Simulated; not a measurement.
# AlRu: one change and its effect

System: AlRu (Pm-3m, 2 atoms in the cell).
Method of the first run: DFT r2SCAN, scalar-relativistic, plane waves, PAW, no spin polarisation.

The structure derives from an entry of the Crystallography Open Database. Text and figures count atoms from 1; the logs count them from 0 in places.

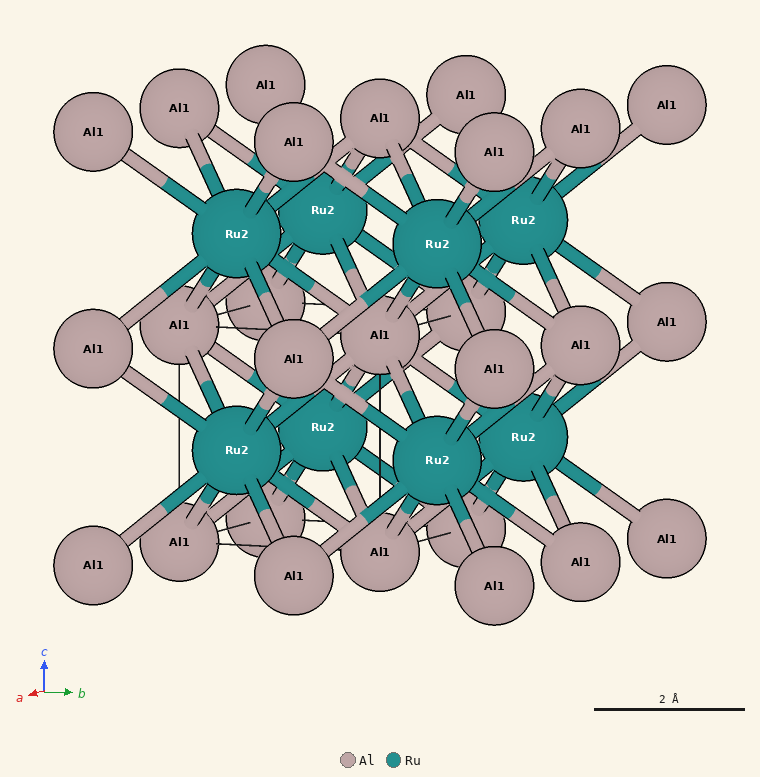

Figure 1. The input geometry (ball-and-stick view of the cell of the calculation, repeated 2 × 2 × 2, seen slightly off an axis; atoms are numbered from 1 in the order of the input). An atom can appear more than once, as a periodic image. Near neighbours in the periodic cell (some may lie outside the picture): Al has 8 Ru at 2.53 Å; Ru has 8 Al at 2.53 Å.

### Input file, the first run
```yaml
crystal:
  lattice:
    - [2.91681, 0.0, 0.0]
    - [0.0, 2.91681, 0.0]
    - [0.0, 0.0, 2.91681]
  atoms:
    - { symbol: Al, position: [0.0, 0.0, 0.0] }
    - { symbol: Ru, position: [0.5, 0.5, 0.5] }
basis:
  ecutwfc: 500
kpoints:
  mp_grid: { grid: [16, 16, 16] }
hamiltonian:
  xc: r2scan
scf:
  occupations: { method: gaussian, width: 0.15 }
output:
  forces: true
  stress: true
  eigenvalues: true
  write_density: true
  write_potential: true
  elf: true
  volumetric_format: npy
```

Command:
```bash
dft run input.yaml --threads 1 --pin off --max-ram 2560MiB --backend cpu --events-out ev --progress --plain --runs-dir out
```

Hardware: 1 thread of Intel Xeon (Granite Rapids), 192 GiB of memory available, shared host.

### Output, shortened to warnings, some set-up lines, iterations and results (the first run)
```
Basis set: ecut = 500 eV, 619 PW (Γ), exchange–correlation on 96×96×96 points (64 copies of the dense FFT grid, shifted against one another)
Symmetry: 48 space group operations
k-points: 165 of 4096
Initial density: superposition of atomic densities (neutral atoms: chi_scale 0, normalization atom), corrected by the library's trained network
[...]
SCF iter   1: F=—  HF=-6432.441557 eV  |F-HF|=—  |Δ(HF+E_count)|=         —  Δρ=7.16e-3  dr2=5.53e-3  dr2_τ=2.83e-2  ethr=1.77e-3  ⟨swp⟩=5.0  Hψ=12738  notcnv=0
SCF iter   2: F=—  HF=-6432.465158 eV  |F-HF|=—  |Δ(HF+E_count)|=   2.36e-2  Δρ=3.97e-3  dr2=2.17e-3  dr2_τ=7.79e-5  ethr=2.91e-5  ⟨swp⟩=2.0  Hψ=5261  notcnv=0  defer=2
SCF iter   3: F=—  HF=-6432.465933 eV  |F-HF|=—  |Δ(HF+E_count)|=   7.75e-4  Δρ=3.39e-3  dr2=3.82e-3  dr2_τ=2.97e-4  ethr=1.14e-5  ⟨swp⟩=2.0  Hψ=3826  notcnv=0  defer=2
SCF iter   4: F=—  HF=-6432.465070 eV  |F-HF|=—  |Δ(HF+E_count)|=   8.63e-4  Δρ=4.22e-4  dr2=2.08e-5  dr2_τ=6.50e-6  ethr=1.14e-5  ⟨swp⟩=2.3  Hψ=3305  notcnv=0  defer=2
SCF iter   5: F=—  HF=-6432.465069 eV  |F-HF|=—  |Δ(HF+E_count)|=   1.44e-6  Δρ=1.46e-4  dr2=5.00e-6  dr2_τ=3.19e-7  ethr=1.10e-7  ⟨swp⟩=2.4  Hψ=3901  notcnv=0  defer=2
SCF iter   6: F=-6432.465070 eV  HF=-6432.465070 eV  |F-HF|=1.48e-8  |Δ(HF+E_count)|=   1.15e-6  Δρ=1.57e-5  dr2=2.15e-8  dr2_τ=1.01e-8  ethr=5.26e-10  ⟨swp⟩=7.3  Hψ=15268  …
SCF 1 converged in 6 iterations: F = -6432.465070 eV  dr2 = 2.15e-8
SCF converged after 6 iterations
Free energy (F): -6432.465070 eV
Harris-Foulkes:  -6432.465070 eV  (|F-HF|=1.48e-8)
Internal energy: -6432.448780 eV  (E = F + TS)
E sigma→0 (E₀):  -6432.456925 eV
Entropy (-TS):   -0.016290 eV (-8.145 meV/atom)
Fermi energy:    17.513392 eV
--- Per-component energies (eV) ---
  E_band       = -110.178351
  E_kinetic    = 547.679941
  E_local      = -1724.868557  (includes V_loc(G=0)·N_el)
  E_nonlocal   = 354.558931
  E_hartree    = 614.797734
  E_xc         = -224.602811
  E_vxc        = -303.855417  (∫ρ·V_xc dr)
  E_paw        = -3953.669943  (= ΣΔE_a)
  E_vpaw       = -234.023800  (= ΣTr[D̂ρ^β])
  E_aug_tail   = 0.000092  (compensation charges beyond the density's cutoff)
  E_vtau       = 20.739503  (kinetic-family band-sum trace: ∫τ·v_τ [+ j·A + Jᵃ·Aᵃ] dr)
  E_ewald      = -2045.973103
  E_core_change = -0.371064  (= ΣΔE_core)
  E_smearing   = -0.016290  (= −TS)
  E_closure    = 0.000000  (closes the sum)
  Σ components = -6432.465070   (vs F -6432.465070, Δ=0.00e0)
--- Forces (eV/Å), atoms counted from 1 ---
  atom   1  Al    -0.00000000     0.00000000    -0.00000000
  atom   2  Ru     0.00000000     0.00000000    -0.00000000
  max |Σ_I F_I| component: 8.84e-30 eV/Å
--- Stress (GPa, compression-positive) ---
       17.077634      -0.000000       0.000000
        0.000000      17.077634       0.000000
        0.000000       0.000000      17.077634
  P = ⅓ Tr σ = 17.0776 GPa (170.776 kbar)
```

The second run used a changed input.

### The two runs side by side

| quantity | the first run | the second run |
| --- | --- | --- |
| outcome | converged | converged |
| free energy per atom (eV) | −3216.2325 | −3216.1867 |
| energy per atom, smearing taken to zero (eV) | −3216.2285 | −3216.1828 |
| gap on the mesh (eV) | 0.00 | 0.00 |
| pressure (GPa) | 17.08 | 25.17 |
| volume per atom (Å³) | 12.41 | 12.09 |
| largest force (eV/Å) | 0.000 | 0.000 |
| SCF iterations | 6 | 6 |
| irreducible k-points | 165 | 405 |
| plane waves at Γ | 619 | 611 |
| wall time (shared host) | 4.1 s | 9.6 s |

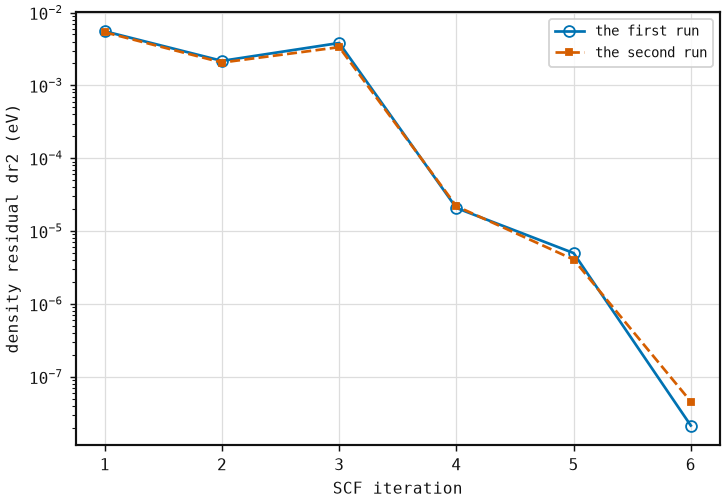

Figure 2. Convergence of the two runs: density residual dr2 against the SCF iteration. The first run takes 6 iterations in all, and the second run takes 6.

Which change of the input explains these differences?

The change (lines with − go, lines with + come):
```diff
-    - [0.0, 0.0, 2.91681]
+    - [0.0, 0.0, 2.84202]
```

With the same functional and potentials, the second run lies 45.9 meV per atom higher. The pressure goes from 17.08 to 25.17 GPa. The volume per atom goes from 12.41 to 12.09 Å³. The number of SCF iterations is the same. The irreducible k-points go from 165 to 405. The plane waves at Γ go from 619 to 611. On the same kind of shared host the second run took about 2.4 times as long.

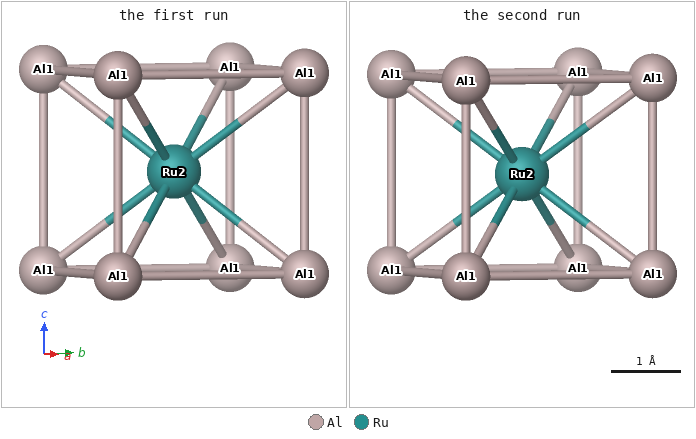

Figure 3. The two input geometries at one scale (ball-and-stick view of the cell of the calculation, seen at an oblique angle). No atom moves by more than 0.005 Å relative to the cell. Cell: a = b stay at 2.917 Å, c 2.917 → 2.842 Å (−2.6 %). Volume −2.6 %. Among the contacts that change: Al1–Al1 2.917 → 2.842 Å, Ru2–Ru2 2.917 → 2.842 Å, Al1–Ru2 2.526 → 2.505 Å.

### Output, shortened to warnings, some set-up lines, iterations and results (the second run)
```
Basis set: ecut = 500 eV, 611 PW (Γ), exchange–correlation on 96×96×96 points (64 copies of the dense FFT grid, shifted against one another)
Symmetry: 16 space group operations
k-points: 405 of 4096
Initial density: superposition of atomic densities (neutral atoms: chi_scale 0, normalization atom), corrected by the library's trained network
[...]
SCF iter   1: F=—  HF=-6432.347450 eV  |F-HF|=—  |Δ(HF+E_count)|=         —  Δρ=7.28e-3  dr2=5.36e-3  dr2_τ=3.11e-2  ethr=1.77e-3  ⟨swp⟩=5.0  Hψ=31413  notcnv=0
SCF iter   2: F=—  HF=-6432.373213 eV  |F-HF|=—  |Δ(HF+E_count)|=   2.58e-2  Δρ=4.00e-3  dr2=2.06e-3  dr2_τ=7.69e-5  ethr=2.82e-5  ⟨swp⟩=2.0  Hψ=12961  notcnv=0  defer=3
SCF iter   3: F=—  HF=-6432.374088 eV  |F-HF|=—  |Δ(HF+E_count)|=   8.75e-4  Δρ=3.23e-3  dr2=3.35e-3  dr2_τ=2.65e-4  ethr=1.09e-5  ⟨swp⟩=2.0  Hψ=9410  notcnv=0  defer=3
SCF iter   4: F=—  HF=-6432.373322 eV  |F-HF|=—  |Δ(HF+E_count)|=   7.66e-4  Δρ=4.26e-4  dr2=2.20e-5  dr2_τ=6.87e-6  ethr=1.09e-5  ⟨swp⟩=2.3  Hψ=8146  notcnv=0  defer=3
SCF iter   5: F=—  HF=-6432.373317 eV  |F-HF|=—  |Δ(HF+E_count)|=   4.88e-6  Δρ=1.37e-4  dr2=4.08e-6  dr2_τ=2.64e-7  ethr=1.16e-7  ⟨swp⟩=2.6  Hψ=9849  notcnv=0  defer=3
SCF iter   6: F=-6432.373319 eV  HF=-6432.373319 eV  |F-HF|=3.48e-9  |Δ(HF+E_count)|=   1.63e-6  Δρ=1.90e-5  dr2=4.59e-8  dr2_τ=9.46e-9  ethr=5.26e-10  ⟨swp⟩=7.2  Hψ=38333  …
SCF 1 converged in 6 iterations: F = -6432.373319 eV  dr2 = 4.59e-8
SCF converged after 6 iterations
Free energy (F): -6432.373319 eV
Harris-Foulkes:  -6432.373319 eV  (|F-HF|=3.48e-9)
Internal energy: -6432.357813 eV  (E = F + TS)
E sigma→0 (E₀):  -6432.365566 eV
Entropy (-TS):   -0.015506 eV (-7.753 meV/atom)
Fermi energy:    18.070721 eV
--- Per-component energies (eV) ---
  E_band       = -100.776654
  E_kinetic    = 549.374907
  E_local      = -1700.521927  (includes V_loc(G=0)·N_el)
  E_nonlocal   = 354.868919
  E_hartree    = 606.860739
  E_xc         = -225.227269
  E_vxc        = -304.752190  (∫ρ·V_xc dr)
  E_paw        = -3953.861558  (= ΣΔE_a)
  E_vpaw       = -234.246217  (= ΣTr[D̂ρ^β])
  E_aug_tail   = 0.000090  (compensation charges beyond the density's cutoff)
  E_vtau       = 20.786741  (kinetic-family band-sum trace: ∫τ·v_τ [+ j·A + Jᵃ·Aᵃ] dr)
  E_ewald      = -2063.480650
  E_core_change = -0.371064  (= ΣΔE_core)
  E_smearing   = -0.015506  (= −TS)
  E_closure    = -0.000000  (closes the sum)
  Σ components = -6432.373319   (vs F -6432.373319, Δ=0.00e0)
--- Forces (eV/Å), atoms counted from 1 ---
  atom   1  Al    -0.00000000     0.00000000     0.00000000
  atom   2  Ru     0.00000000    -0.00000000    -0.00000000
  max |Σ_I F_I| component: 4.10e-29 eV/Å
--- Stress (GPa, compression-positive) ---
       23.007412      -0.000000      -0.000000
       -0.000000      23.007412      -0.000000
       -0.000000      -0.000000      29.504740
  P = ⅓ Tr σ = 25.1732 GPa (251.732 kbar)
```

For the first run: The cell is under a pressure of 17.1 GPa at this level, so it is not at its volume of zero pressure. For the second run: The cell is under a pressure of 25 GPa at this level, so it is not at its volume of zero pressure.
